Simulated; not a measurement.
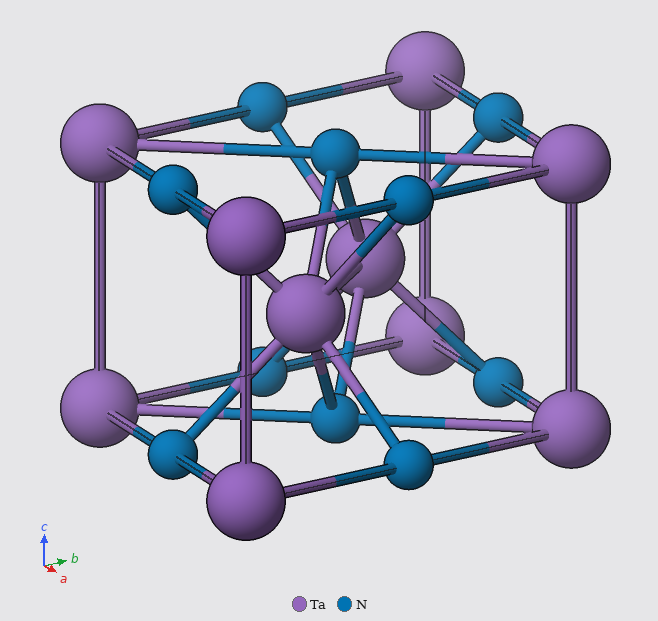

A ball-and-stick rendering, viewed slightly off an axis. Thin lines show the simulation cell, with boundary atoms drawn in all their periodic places.

```yaml
crystal:
  lattice:
    - [5.22533, 0.00000, 0.00000]
    - [-2.61267, 4.52527, 0.00000]
    - [0.00000, 0.00000, 2.92723]
  atoms:
    - { symbol: Ta, position: [0.00000, 0.00000, 0.00000] }
    - { symbol: Ta, position: [0.33333, 0.66667, 0.50000] }
    - { symbol: Ta, position: [0.66667, 0.33333, 0.50000] }
    - { symbol: N, position: [0.50000, 0.00000, 0.00000] }
    - { symbol: N, position: [0.50000, 0.50000, 0.00000] }
    - { symbol: N, position: [0.00000, 0.50000, 0.00000] }
```

All computed values are from the program, DFT, PAW plane waves, r2SCAN. Settings: a 500 eV plane-wave basis, an 8×8×11 k-point grid, Fermi-Dirac smearing of 0.1 eV, no spin polarisation.

**State the Bader charges by element.**

Ta +0.78 to +2.24 e; N -1.75 e.

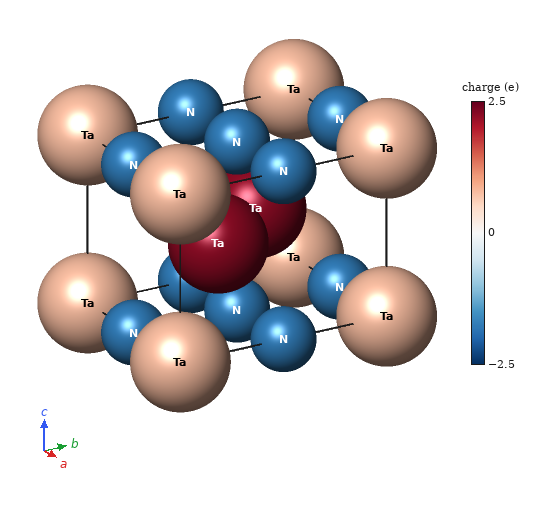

The atoms coloured by those charges.

The structure is a structure as deposited in the Crystallography Open Database, scaled to 102.0 % of the listed volume; no relaxation was done. It was run through an electronic-structure code as a DFT input.

Cost: the run behind this (6 atoms in its input) took 92 s of wall time on one thread of Intel Xeon 6975P-C (Granite Rapids), with a peak memory of 0.64 GiB. The command was `dft run input.yaml --threads 1 --pin off --max-ram 2560MiB --backend cpu --events-out ev --progress --plain --runs-dir out`. The host was shared with other jobs. The program was a development build.
